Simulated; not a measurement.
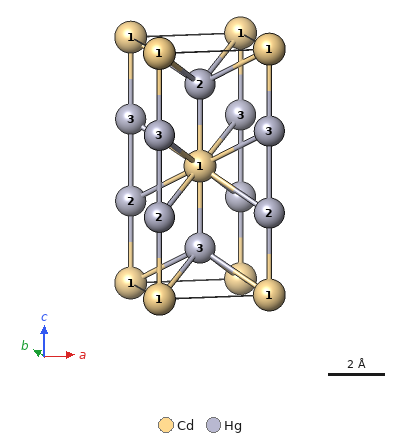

Fig. 1: The structure as given in the input (ball-and-stick view of the cell 2 times as large as that of the calculation, set on its symmetry axes, seen slightly off an axis; atoms are numbered from 1 in the order of the input). An atom can appear more than once, as a periodic image.

Run report: CdHg₂, geometry relaxation (part 1 of 2)

System: CdHg₂ (I4/mmm, 3 atoms in the cell).
Method: DFT PBE, scalar-relativistic, plane waves, PAW, no spin polarisation.

The structure derives from a Materials Project entry. Figures and captions count atoms from 1; the log counts them from 0 in places.

The input
```yaml
crystal:
  lattice:
    - [-2.052865, 2.052865, 4.492229]
    - [2.052865, -2.052865, 4.492229]
    - [2.052865, 2.052865, -4.492229]
  atoms:
    - { symbol: Cd, position: [0.0, 0.0, 0.0] }
    - { symbol: Hg, position: [0.333281, 0.333281, 0.0] }
    - { symbol: Hg, position: [0.666719, 0.666719, 0.0] }
basis:
  ecutwfc: 420
  ecutrho_ratio: 4
kpoints:
  mp_grid: { grid: [12, 12, 12] }
hamiltonian:
  xc: pbe
scf:
  occupations: { method: gaussian, width: 0.05 }
output:
  forces: true
  stress: true
  eigenvalues: true
relax:
  f_tol: 0.01
  max_steps: 60
  cell: { stress_tol: 0.04 }
```

Launch command:
```bash
dft run input.yaml --threads 8 --pin off --max-ram 15360MiB --backend cpu --events-out ev --progress --plain --runs-dir out
```

Log
```
Engine: dft, aarch64-unknown-linux-gnu
Pseudopotentials: kind: paw
Pseudopotential: Cd, paw, valence charge 20, recommended cutoff 420 eV (normal), Cd.paw
Pseudopotential: Hg, paw, valence charge 20, recommended cutoff 420 eV (normal), Hg.paw
Functional definition: PBE
  parameter kappa = 0.804
  parameter beta = 0.06672455060314922
  exchange = pbe_x(kappa = kappa, mu = beta*pi^2/3)
  correlation = pbe_c(beta = beta)
Crystal: 3 atoms, lattice volume = 75.726 Å³
Basis set: ecut = 420 eV, 1467 PW (Γ), exchange–correlation on 72×72×72 points (8 copies of the dense FFT grid, shifted against one another)
Bands: 36, of which v1, the nominal top of the filled ones, is band 30 counted from 1 (29 counted from 0)
Symmetry: 16 space group operations
Space group: I4/mmm (ITA 139), of the structure as read, at distance tolerance 4.2e-5 Å
k-points: 163 of 1728
Non-local potential: Cd, projectors of the file, l = 0: 3, l = 1: 2, l = 2: 2, l = 3: 1
Non-local potential: Hg, projectors of the file, l = 0: 3, l = 1: 2, l = 2: 2, l = 3: 1
PAW form: soft (Blöchl's): semilocal exchange-correlation on the pseudo side does not see the compensation charge
PAW one-centre angular grid: Cd, 590 points (default); XC on 64 Gauss nodes
PAW one-centre angular grid: Hg, 590 points (default); XC on 64 Gauss nodes
Initial density: superposition of atomic densities (neutral atoms: chi_scale 0, normalization atom), corrected by the library's trained network
Initial wavefunctions: pseudopotential atomic-orbital guess
Functional: x = pbe(κ = 0.804, μ = 0.2195149727645171), c = pbe(β = 0.06672455060314922)
SCF iter   1: F=—  HF=-35881.295096 eV  |F-HF|=—  |Δ(HF+E_count)|=         —  Δρ=7.24e-4  dr2=2.80e-4  ethr=1.77e-3  ⟨swp⟩=6.2  Hψ=21515  notcnv=0  defer=12
preconditioner: auto → Kerker (q_TF=auto, 2.624 Å⁻¹)  [metal: Δε(μ)=0.029 eV  Ē_g=11.412 eV  σ=0.050 eV  W_gap=0.31  n_scr=30 (ndim 8)  ℏωp=25.6 eV  f_vac=0.000  D(μ)=0.84/eV (n_scr^D=2)]
SCF iter   2: F=—  HF=-35881.296543 eV  |F-HF|=—  |Δ(HF+E_count)|=   1.45e-3  Δρ=4.27e-4  dr2=9.48e-5  ethr=4.66e-7  ⟨swp⟩=2.7  Hψ=12326  notcnv=0  defer=39
SCF iter   3: F=—  HF=-35881.296621 eV  |F-HF|=—  |Δ(HF+E_count)|=   7.72e-5  Δρ=8.17e-5  dr2=5.79e-6  ethr=1.58e-7  ⟨swp⟩=2.0  Hψ=7831  notcnv=0  defer=39
SCF iter   4: F=—  HF=-35881.296623 eV  |F-HF|=—  |Δ(HF+E_count)|=   2.57e-6  Δρ=3.85e-5  dr2=1.15e-6  ethr=9.65e-9  ⟨swp⟩=2.0  Hψ=8563  notcnv=0  defer=39
SCF iter   5: F=—  HF=-35881.296623 eV  |F-HF|=—  |Δ(HF+E_count)|=   2.09e-7  Δρ=1.08e-5  dr2=1.48e-7  ethr=1.92e-9  ⟨swp⟩=2.0  Hψ=9949  notcnv=0  defer=39
SCF iter   6: F=-35881.296623 eV  HF=-35881.296623 eV  |F-HF|=7.83e-9  |Δ(HF+E_count)|=   1.17e-8  Δρ=5.76e-6  dr2=2.96e-8  ethr=1.67e-10  ⟨swp⟩=7.4  Hψ=22490  notcnv=0
SCF 1 converged in 6 iterations: F = -35881.296623 eV  dr2 = 2.96e-8
  greatest PAW one-centre occupation: 1.000 electrons in one spin orbital (limit 2), on the Hg atom at site 2 (counted from 0), in its partial waves of l = 0
relax step   1: F+E_penalty+E_count = -35881.29662344 eV  Δ(F+E_penalty+E_count) = +0.000e0 eV  max|allowed force component| = 1.599e-2 eV/Å  Δτ_max = 0.0000 Å  P = -0.346 GPa  Ω = 75.726 Å³  (6 SCF iters, dr2 threshold 1.00e-7 eV, accepted)
Crystal: 3 atoms, lattice volume = 75.091 Å³
Basis set: ecut = 420 eV, 1435 PW (Γ), exchange–correlation on 72×72×72 points (8 copies of the dense FFT grid, shifted against one another)
Initial density: handed on by an earlier stage of this run
Initial wavefunctions: those handed on with the density
iter 1 solved again at ethr=3.39e-7 eV; its pass at ethr=3.10e-3 eV (dr2=2.03e-4 eV) is discarded
SCF iter   1: F=—  HF=-35881.298114 eV  |F-HF|=—  |Δ(HF+E_count)|=         —  Δρ=5.67e-4  dr2=3.47e-4  ethr=3.39e-7  ⟨swp⟩=2.0  Hψ=26311  notcnv=0
eigensolver tolerance schedule calibrated: the retry pair's looser diagonalisation under-reported the residual by θ = 0.41 (0.10/decade); ethr = c·dr2/N_el runs at the constant in force after the calibration composes with the one it found (an armed cap, an earlier calibration), c = 9.1e-2
preconditioner: auto → Kerker (q_TF=auto, 2.628 Å⁻¹)  [metal: Δε(μ)=0.016 eV  Ē_g=11.460 eV  σ=0.050 eV  W_gap=0.18  n_scr=30 (ndim 8)  ℏωp=25.7 eV  f_vac=0.000  D(μ)=0.84/eV (n_scr^D=2)]
SCF iter   2: F=—  HF=-35881.298050 eV  |F-HF|=—  |Δ(HF+E_count)|=   6.44e-5  Δρ=2.96e-4  dr2=1.02e-4  ethr=3.39e-7  ⟨swp⟩=2.0  Hψ=7399  notcnv=0
SCF iter   3: F=—  HF=-35881.298026 eV  |F-HF|=—  |Δ(HF+E_count)|=   2.37e-5  Δρ=7.91e-5  dr2=6.45e-6  ethr=1.55e-7  ⟨swp⟩=2.0  Hψ=7902  notcnv=0
SCF iter   4: F=—  HF=-35881.298026 eV  |F-HF|=—  |Δ(HF+E_count)|=   1.58e-7  Δρ=2.16e-5  dr2=3.69e-7  ethr=9.83e-9  ⟨swp⟩=2.0  Hψ=7861  notcnv=0
SCF iter   5: F=-35881.298026 eV  HF=-35881.298026 eV  |F-HF|=2.31e-8  |Δ(HF+E_count)|=   2.90e-8  Δρ=7.12e-6  dr2=5.28e-8  ethr=4.57e-10  ⟨swp⟩=4.7  Hψ=21080  notcnv=0
SCF 2 converged in 5 iterations: F = -35881.298026 eV  dr2 = 5.28e-8
relax step   2: F+E_penalty+E_count = -35881.29802576 eV  Δ(F+E_penalty+E_count) = -1.402e-3 eV  max|allowed force component| = 2.194e-3 eV/Å  Δτ_max = 0.0027 Å  P = -0.126 GPa  Ω = 75.091 Å³  energy of the carried Pulay correction = +2.060e-4 eV  (5 SCF iters, dr2 threshold 3.00e-7 eV, accepted)
Crystal: 3 atoms, lattice volume = 74.643 Å³
iter 1 solved again at ethr=5.48e-7 eV; its pass at ethr=3.10e-3 eV (dr2=3.29e-4 eV) is discarded
SCF iter   1: F=—  HF=-35881.298726 eV  |F-HF|=—  |Δ(HF+E_count)|=         —  Δρ=5.57e-4  dr2=2.88e-4  ethr=5.48e-7  ⟨swp⟩=2.0  Hψ=30806  notcnv=0
preconditioner: auto → Kerker (q_TF=auto, 2.631 Å⁻¹)  [metal: Δε(μ)=0.039 eV  Ē_g=11.508 eV  σ=0.050 eV  W_gap=0.40  n_scr=30 (ndim 8)  ℏωp=25.8 eV  f_vac=0.000  D(μ)=0.79/eV (n_scr^D=0)]
SCF iter   2: F=—  HF=-35881.298678 eV  |F-HF|=—  |Δ(HF+E_count)|=   4.73e-5  Δρ=3.08e-4  dr2=9.29e-5  ethr=4.81e-7  ⟨swp⟩=1.0  Hψ=5871  notcnv=0
SCF iter   3: F=—  HF=-35881.298675 eV  |F-HF|=—  |Δ(HF+E_count)|=   3.11e-6  Δρ=7.61e-5  dr2=4.39e-6  ethr=1.55e-7  ⟨swp⟩=2.0  Hψ=7930  notcnv=0
SCF iter   4: F=—  HF=-35881.298675 eV  |F-HF|=—  |Δ(HF+E_count)|=   1.80e-7  Δρ=1.37e-5  dr2=2.71e-7  ethr=7.32e-9  ⟨swp⟩=2.8  Hψ=9403  notcnv=0
SCF iter   5: F=-35881.298675 eV  HF=-35881.298675 eV  |F-HF|=7.53e-9  |Δ(HF+E_count)|=   3.00e-8  Δρ=5.48e-6  dr2=2.14e-8  ethr=4.47e-10  ⟨swp⟩=4.7  Hψ=19995  notcnv=0
SCF 3 converged in 5 iterations: F = -35881.298675 eV  dr2 = 2.14e-8
relax step   3: F+E_penalty+E_count = -35881.29867533 eV  Δ(F+E_penalty+E_count) = -6.496e-4 eV  max|allowed force component| = 1.584e-2 eV/Å  Δτ_max = 0.0034 Å  P = +0.080 GPa  Ω = 74.643 Å³  energy of the carried Pulay correction = +3.524e-4 eV  (5 SCF iters, dr2 threshold 2.68e-7 eV, accepted)
Crystal: 3 atoms, lattice volume = 74.756 Å³
Basis set: ecut = 420 eV, 1451 PW (Γ), exchange–correlation on 72×72×72 points (8 copies of the dense FFT grid, shifted against one another)
iter 1 solved again at ethr=4.01e-8 eV; its pass at ethr=3.10e-3 eV (dr2=2.41e-5 eV) is discarded
SCF iter   1: F=—  HF=-35881.298734 eV  |F-HF|=—  |Δ(HF+E_count)|=         —  Δρ=1.44e-4  dr2=2.48e-5  ethr=4.01e-8  ⟨swp⟩=2.6  Hψ=26680  notcnv=0
preconditioner: auto → Kerker (q_TF=auto, 2.630 Å⁻¹)  [metal: Δε(μ)=0.043 eV  Ē_g=11.506 eV  σ=0.050 eV  W_gap=0.43  n_scr=30 (ndim 8)  ℏωp=25.8 eV  f_vac=0.000  D(μ)=0.77/eV (n_scr^D=0)]
SCF iter   2: F=—  HF=-35881.298730 eV  |F-HF|=—  |Δ(HF+E_count)|=   4.12e-6  Δρ=8.02e-5  dr2=9.12e-6  ethr=4.01e-8  ⟨swp⟩=1.0  Hψ=5870  notcnv=0
SCF iter   3: F=—  HF=-35881.298727 eV  |F-HF|=—  |Δ(HF+E_count)|=   2.32e-6  Δρ=1.52e-5  dr2=4.32e-7  ethr=1.52e-8  ⟨swp⟩=2.0  Hψ=7938  notcnv=0
SCF iter   4: F=—  HF=-35881.298727 eV  |F-HF|=—  |Δ(HF+E_count)|=   8.80e-8  Δρ=6.49e-6  dr2=5.96e-8  ethr=7.21e-10  ⟨swp⟩=2.0  Hψ=6841  notcnv=0
SCF iter   5: F=-35881.298727 eV  HF=-35881.298727 eV  |F-HF|=1.12e-9  |Δ(HF+E_count)|=   8.44e-9  Δρ=2.53e-6  dr2=6.47e-9  ethr=4.27e-11  ⟨swp⟩=4.1  Hψ=18719  notcnv=0
SCF 4 converged in 5 iterations: F = -35881.298727 eV  dr2 = 6.47e-9
relax step   4: F+E_penalty+E_count = -35881.29872730 eV  Δ(F+E_penalty+E_count) = -5.196e-5 eV  max|allowed force component| = 1.284e-4 eV/Å  Δτ_max = 0.0024 Å  P = +0.038 GPa  Ω = 74.756 Å³  energy of the carried Pulay correction = +3.155e-4 eV  (5 SCF iters, dr2 threshold 2.56e-8 eV, accepted)
Crystal: 3 atoms, lattice volume = 74.858 Å³
iter 1 solved again at ethr=1.93e-8 eV; its pass at ethr=3.10e-3 eV (dr2=1.16e-5 eV) is discarded
SCF iter   1: F=—  HF=-35881.298705 eV  |F-HF|=—  |Δ(HF+E_count)|=         —  Δρ=6.50e-5  dr2=5.34e-6  ethr=1.93e-8  ⟨swp⟩=2.0  Hψ=25661  notcnv=0
preconditioner: auto → Kerker (q_TF=auto, 2.630 Å⁻¹)  [metal: Δε(μ)=0.042 eV  Ē_g=11.500 eV  σ=0.050 eV  W_gap=0.42  n_scr=30 (ndim 8)  ℏωp=25.8 eV  f_vac=0.000  D(μ)=0.77/eV (n_scr^D=0)]
SCF iter   2: F=—  HF=-35881.298717 eV  |F-HF|=—  |Δ(HF+E_count)|=   1.23e-5  Δρ=3.44e-5  dr2=1.74e-6  ethr=8.90e-9  ⟨swp⟩=1.8  Hψ=7329  notcnv=0
SCF iter   3: F=—  HF=-35881.298717 eV  |F-HF|=—  |Δ(HF+E_count)|=   3.74e-7  Δρ=1.10e-5  dr2=1.85e-7  ethr=2.90e-9  ⟨swp⟩=2.0  Hψ=7687  notcnv=0
SCF iter   4: F=—  HF=-35881.298717 eV  |F-HF|=—  |Δ(HF+E_count)|=   1.83e-8  Δρ=3.80e-6  dr2=1.39e-8  ethr=3.09e-10  ⟨swp⟩=2.0  Hψ=7670  notcnv=0
SCF iter   5: F=-35881.298717 eV  HF=-35881.298717 eV  |F-HF|=6.84e-10  |Δ(HF+E_count)|=  3.49e-10  Δρ=1.73e-6  dr2=2.26e-9  ethr=1.19e-11  ⟨swp⟩=4.2  Hψ=19666  notcnv=0
SCF 5 converged in 5 iterations: F = -35881.298717 eV  dr2 = 2.26e-9
relax step   5: F+E_penalty+E_count = -35881.29871670 eV  Δ(F+E_penalty+E_count) = +1.059e-5 eV  max|allowed force component| = 4.880e-4 eV/Å  Δτ_max = 0.0002 Å  P = +0.008 GPa  Ω = 74.858 Å³  energy of the carried Pulay correction = +2.821e-4 eV  (5 SCF iters, dr2 threshold 7.15e-9 eV, accepted)
Initial wavefunctions: pseudopotential atomic-orbital guess (no wavefunctions were taken with the density)
iter 1 solved again at ethr=4.90e-9 eV; its pass at ethr=3.10e-3 eV (dr2=2.94e-6 eV) is discarded
SCF iter   1: F=—  HF=-35881.298421 eV  |F-HF|=—  |Δ(HF+E_count)|=         —  Δρ=3.59e-5  dr2=1.72e-7  ethr=4.90e-9  ⟨swp⟩=4.0  Hψ=36963  notcnv=0
SCF iter   2: F=—  HF=-35881.298421 eV  |F-HF|=—  |Δ(HF+E_count)|=   2.66e-7  Δρ=1.81e-5  dr2=4.07e-8  ethr=2.87e-10  ⟨swp⟩=2.7  Hψ=12012  notcnv=0
SCF iter   3: F=—  HF=-35881.298421 eV  |F-HF|=—  |Δ(HF+E_count)|=   4.65e-8  Δρ=3.60e-6  dr2=2.15e-9  ethr=6.78e-11  ⟨swp⟩=2.0  Hψ=8877  notcnv=0
SCF iter   4: F=—  HF=-35881.298421 eV  |F-HF|=—  |Δ(HF+E_count)|=   2.02e-9  Δρ=3.43e-7  dr2=1.20e-10  ethr=3.58e-12  ⟨swp⟩=2.0  Hψ=8784  notcnv=0
SCF iter   5: F=—  HF=-35881.298421 eV  |F-HF|=—  |Δ(HF+E_count)|=  2.91e-11  Δρ=1.60e-7  dr2=3.63e-11  ethr=1.00e-12  ⟨swp⟩=5.5  Hψ=24322  notcnv=0
SCF iter   6: F=-35881.298421 eV  HF=-35881.298421 eV  |F-HF|=0.00e0  |Δ(HF+E_count)|=    0.00e0  Δρ=6.18e-8  dr2=4.77e-12  ethr=1.00e-12  ⟨swp⟩=5.1  Hψ=20847  notcnv=0
SCF 6 converged in 6 iterations: F = -35881.298421 eV  dr2 = 4.77e-12
relax step   6: F+E_penalty+E_count = -35881.29842129 eV  Δ(F+E_penalty+E_count) = +2.954e-4 eV  max|allowed force component| = 4.811e-4 eV/Å  Δτ_max = 0.0000 Å  P = +0.010 GPa  Ω = 74.858 Å³  stress off target by 1.43e-2 GPa  SCF on the basis re-selected at this cell (its energy is not comparable with the rows above)  (6 SCF iters)
```

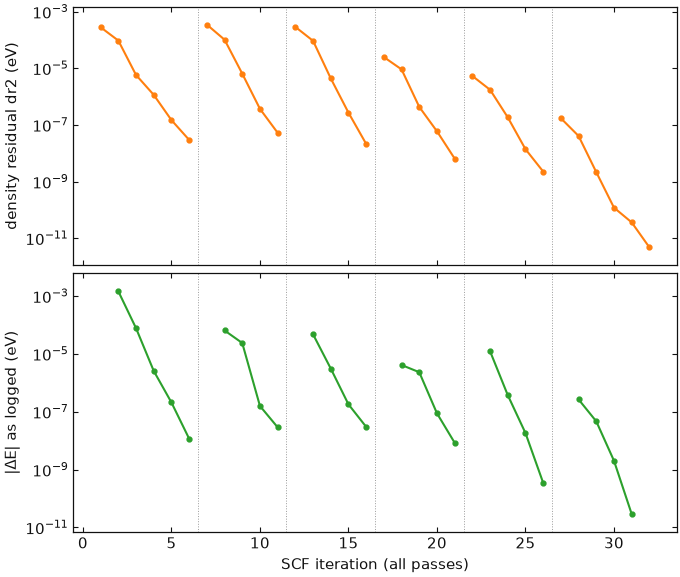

Fig. 2: Convergence of the self-consistent field: density residual dr2 and size of the energy change against the SCF iteration. The dotted lines part the SCF passes of the relaxation: geometry steps, rejected trials and re-solves on a re-selected basis. The 6 passes take 5 to 6 iterations each, 32 in all.

Time and hardware: a run of the PBE cell relaxation behind this (3 atoms in its input) needed 16 s of wall time on 8 threads of Arm Neoverse V2, with a peak memory of 0.7 GiB. The host was shared, and the program was a development build.
